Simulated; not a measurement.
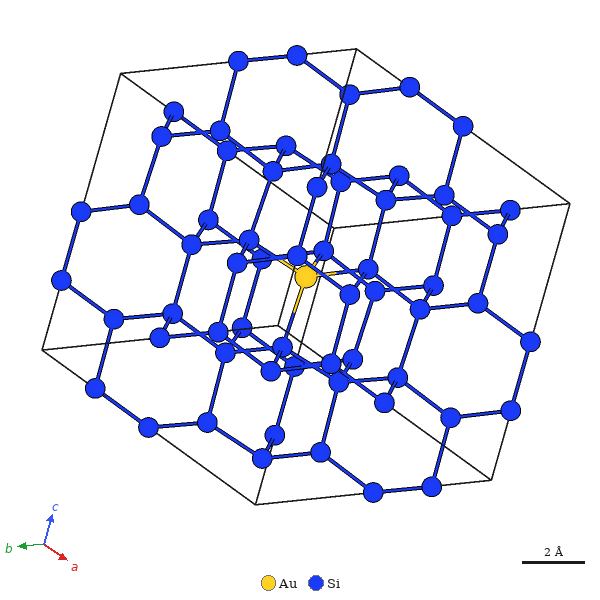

Ball-and-stick drawing of the structure, looking from a general direction. The supercell is drawn as a box. The host is Si, in a cell of 32 sites, and the cell carries a charge of +1.

Where does the cell differ from the host, and how?

Answer. Gold on a silicon site (a substitutional impurity). It is bonded to four Si in a tetrahedral arrangement at about 2.4 Å.

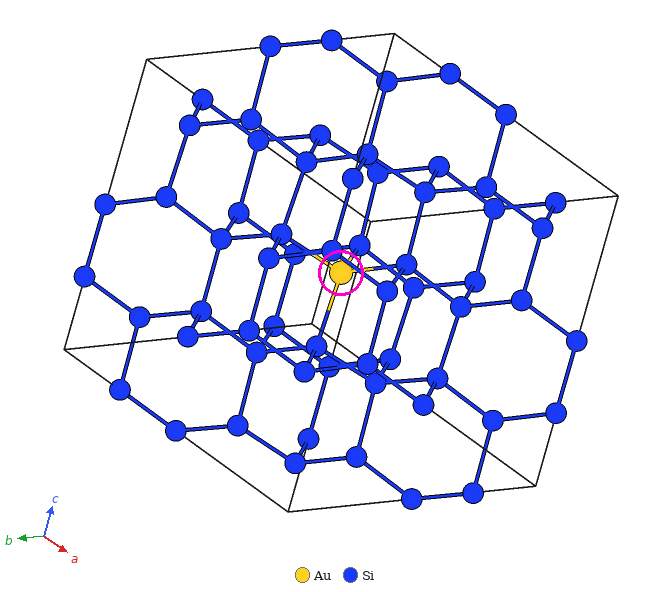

The same cell with a ring at the defect's site.

The atoms were relaxed in the host's cell with the program, DFT PBEsol, scalar-relativistic, plane waves, PAW.

Time and hardware: the PBEsol relaxation behind this took 3.1 min of wall time on 4 threads of Intel Xeon at 2.1 GHz (Emerald Rapids). Shared machine; development build.
